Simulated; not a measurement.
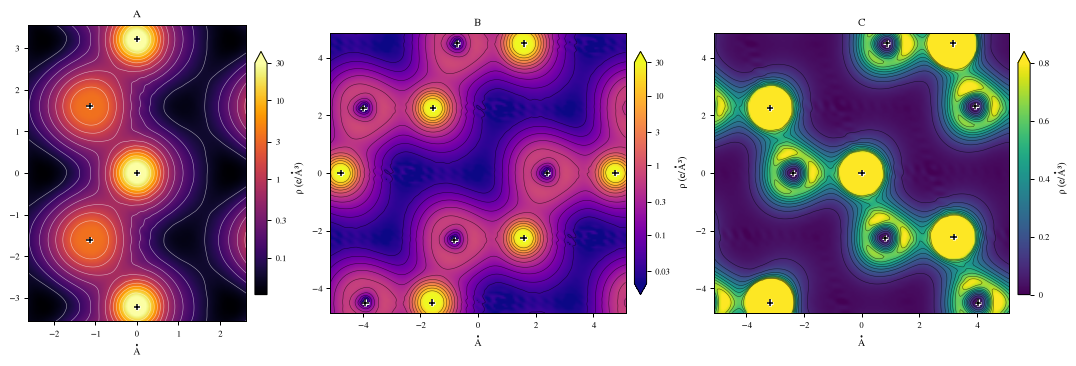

The valence pseudo-density of 3 systems, each on a plane through atoms (crosses mark nuclei in the plane).

Method: DFT PBE, scalar-relativistic, plane waves, PAW.

System 1: CrGa15P16 (cell charge +1, with a compensating background) (cell with a defect), the (001) plane of the calculation cell. Spin-polarised.

```xyz
32
Lattice="5.5051 5.5051 -5.5051 -5.5051 -5.5051 -5.5051 -5.5051 5.5051 5.5051" Properties=species:S:1:pos:R:3 pbc="T T T"
Cr   -2.7526    0.0000   -2.7526
Ga   -0.0002    2.7523   -2.7762
Ga    2.7526    5.5051   -2.7526
Ga   -2.7526    5.5051   -2.7526
Ga   -5.5049    0.0237   -0.0002
Ga   -2.7762    2.7523   -0.0002
Ga   -5.5049   -0.0237   -5.5049
Ga   -2.7289    2.7523   -5.5049
Ga   -5.5049   -2.7523   -2.7762
Ga   -0.0002    0.0237   -5.5049
Ga   -2.7289    8.2579   -0.0002
Ga   -0.0002    8.2579   -2.7289
Ga   -2.7526    5.5051    2.7526
Ga   -5.5049    2.7523   -2.7289
Ga   -0.0002   10.9866   -0.0002
Ga   -2.7762   -2.7523   -5.5049
P    -1.4186   -1.3340   -4.0866
P     1.3801    1.3820   -4.1346
P    -6.8757    4.1231   -4.1250
P    -1.3706    4.1327   -4.1346
P    -4.0866   -1.3340   -1.4186
P    -1.4186    1.3340   -1.4186
P     1.3706    4.1231   -1.3801
P    -1.3706    1.3820   -6.8852
P    -4.1346   -4.1327   -4.1346
P    -4.1346    4.1327   -1.3706
P    -1.3706    6.8775   -1.3706
P    -4.1346    1.3820    1.3801
P    -1.3801    4.1231    1.3706
P    -4.0866    1.3340   -4.0866
P    -4.1250    4.1231   -6.8757
P    -6.8852    1.3820   -1.3706
```

System 2: GaN, the (011) plane of the conventional cell. Space group F-43m; a cell that goes back to a database of computed crystals (as listed there, or changed since), not necessarily the ambient phase.

System 3: Ga15CuP16 (cell charge +1, with a compensating background) (cell with a defect), the (011̄) plane of the calculation cell. Spin-polarised.

```yaml
crystal:
  lattice:
    - [5.50512, 5.50512, -5.50512]
    - [-5.50512, -5.50512, -5.50512]
    - [-5.50512, 5.50512, 5.50512]
  atoms:
    - { symbol: Cu, position: [0.25000, 0.50000, 0.25000] }
    - { symbol: Ga, position: [0.49945, 0.25167, 0.25000] }
    - { symbol: Ga, position: [0.75000, 0.00000, 0.25000] }
    - { symbol: Ga, position: [0.75000, 0.50000, 0.75000] }
    - { symbol: Ga, position: [0.00167, 0.50000, 0.49945] }
    - { symbol: Ga, position: [0.25000, 0.25167, 0.49945] }
    - { symbol: Ga, position: [0.49833, 0.99778, 0.49833] }
    - { symbol: Ga, position: [0.74778, 0.74833, 0.49833] }
    - { symbol: Ga, position: [0.00167, 0.74945, 0.25000] }
    - { symbol: Ga, position: [0.49945, 0.50000, 0.00167] }
    - { symbol: Ga, position: [0.75222, 0.25055, 0.00055] }
    - { symbol: Ga, position: [0.00055, 0.25055, 0.75222] }
    - { symbol: Ga, position: [0.25000, 0.00000, 0.75000] }
    - { symbol: Ga, position: [0.49833, 0.74833, 0.74778] }
    - { symbol: Ga, position: [0.00055, 0.00222, 0.00055] }
    - { symbol: Ga, position: [0.25000, 0.74945, 0.00167] }
    - { symbol: P, position: [0.25000, 0.50000, 0.00715] }
    - { symbol: P, position: [0.50035, 0.25037, 0.00037] }
    - { symbol: P, position: [0.75001, 0.00001, 0.99965] }
    - { symbol: P, position: [0.74999, 0.50000, 0.49963] }
    - { symbol: P, position: [0.00715, 0.50000, 0.25000] }
    - { symbol: P, position: [0.25000, 0.25715, 0.25000] }
    - { symbol: P, position: [0.49963, 0.99999, 0.25000] }
    - { symbol: P, position: [0.74999, 0.74963, 0.25000] }
    - { symbol: P, position: [0.00037, 0.75035, 0.00037] }
    - { symbol: P, position: [0.49963, 0.50000, 0.74999] }
    - { symbol: P, position: [0.75001, 0.24965, 0.75001] }
    - { symbol: P, position: [0.00037, 0.25037, 0.50035] }
    - { symbol: P, position: [0.25000, 0.99999, 0.49963] }
    - { symbol: P, position: [0.49285, 0.74285, 0.49285] }
    - { symbol: P, position: [0.99965, 0.00001, 0.75001] }
    - { symbol: P, position: [0.25000, 0.74963, 0.74999] }
```

> Match each panel to its system.

Panel A is system 2, GaN: the plane holds Ga and N. Ga–N (1.97 Å): ρ is about 0.72 e/Å³ halfway. Panel B is system 3, Ga15CuP16: the plane holds Cu, Ga and P. Cu–P (2.32 Å): ρ at the midpoint is about 0.51 e/Å³. Panel C is system 1, CrGa15P16: the plane holds Cr, Ga and P. Cr–P (2.31 Å): ρ at the midpoint is about 0.61 e/Å³.

Wall-clock times: PBE cell relaxation (2 atoms), 12 s on one thread of Arm Neoverse V2; PBE relaxation (2 runs, 32 atoms), 1.7 to 2.3 min each on 4 threads of Arm Neoverse V1. Launch command of the longest: `dft run input.yaml --threads 4 --pin off --max-ram 6144MiB --backend cpu --events-out ev --progress --plain --runs-dir out`. The times give a sense of scale, and aren't a controlled comparison. The hosts were shared with other jobs. The program was a development build.
